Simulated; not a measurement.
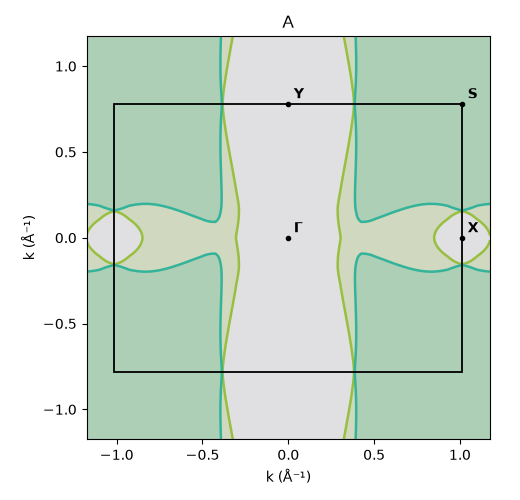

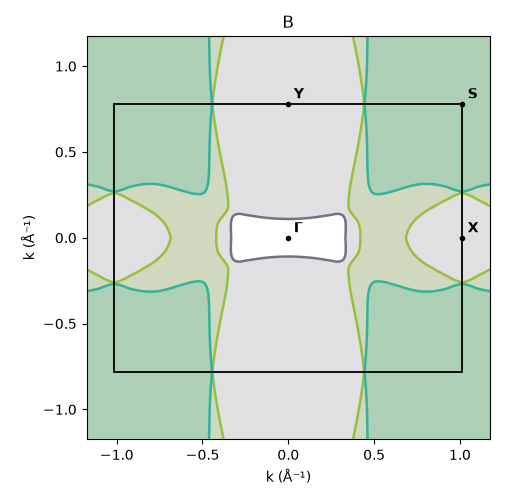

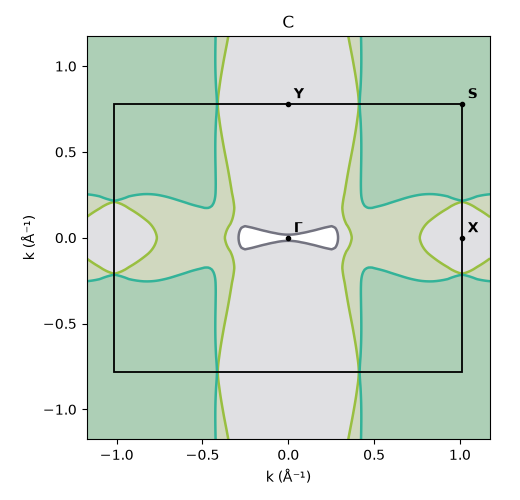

Constant-energy contours of a CuTe monolayer (space group of the slab cell Pmmn) at the Fermi level, 0.25 eV below it and 0.25 eV above it, in shuffled order (rigid bands, one colour a band; states under the level are shaded).

The calculation used DFT PBE, spin-orbit coupling, plane waves, PAW; levels and slopes on a k mesh at the converged density. Non-magnetic. With an inversion centre and no moment every band is doubly degenerate; a pair is shown and named once. k mesh for the levels: 24×18×1. Unrelaxed database geometry (largest force 0.7 eV/Å).

**Order the panels by energy.**

B lies 0.25 eV below, C is the Fermi surface and A lies 0.25 eV above: electron regions grow and hole regions shrink with energy.

**What does the calculation give for the electrons per cell that each shift takes, and for the density of states?**

Lowering the level removes 0.33 electrons per primitive cell and raising it adds 0.29. The density of states goes from 1.4 through 1.4 to 1.0 states/eV.

Necks and pockets thinner than about two mesh steps aren't resolved, so separate pockets may in truth be joined.

Run time: the run behind this (4 atoms in its input) needed 42 min of wall time on one thread of Arm Neoverse N1, with a peak memory of 2.4 GiB. The command was `dft run input.yaml --threads 1 --pin off --max-ram 3072MiB --backend cpu --events-out ev --progress --plain --runs-dir out`. The host was shared with other jobs. The program was a development build.
